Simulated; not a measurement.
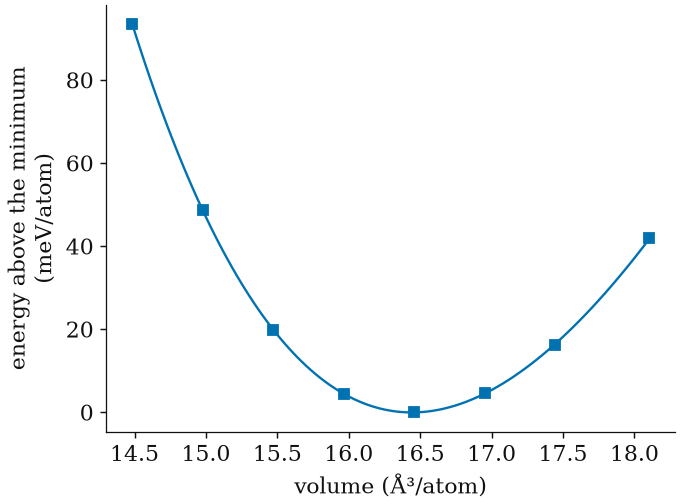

The plot gives the computed energy above the minimum against volume.

Computed with an electronic-structure code: third-order Birch-Murnaghan fit to density functional energies at scaled volumes of the given relaxed cell, shape and atoms relaxed at each volume (as far as symmetry leaves them free); energies count from the fitted minimum; plane waves with PAW datasets, Γ-centred k mesh. Level: PBE, no spin polarisation.

**For which of these solids was it computed?**
A. BaPbO₃, Pm-3m (No. 221)
B. Ca₂Sb, I4/mmm (No. 139)
C. YGa₂, P6/mmm (No. 191)

A, BaPbO₃: energy above the minimum from 0.1 meV/atom to 93.5 meV/atom, V0 16.44 Å³/atom, B0 97.9 GPa. The others give: Ca₂Sb, energy above the minimum from 0.0 meV/atom to 14.0 meV/atom, V0 31.88 Å³/atom, B0 34.2 GPa; YGa₂, energy above the minimum from −0.4 meV/atom to 67.6 meV/atom, V0 21.19 Å³/atom, B0 67.4 GPa.

For Ca₂Sb, limits of the calculation: structure snapped to symmetry.

For YGa₂, limits of the calculation: poor fit; pressure derivative unusual.

Timing: 21 of the runs behind this (inputs of 3 to 6 atoms) took 3.2 s to 3 min of wall time each (median 44 s), on one thread of various AMD EPYC and Intel Xeon processors. The hosts were shared with other jobs. The program was a development build.
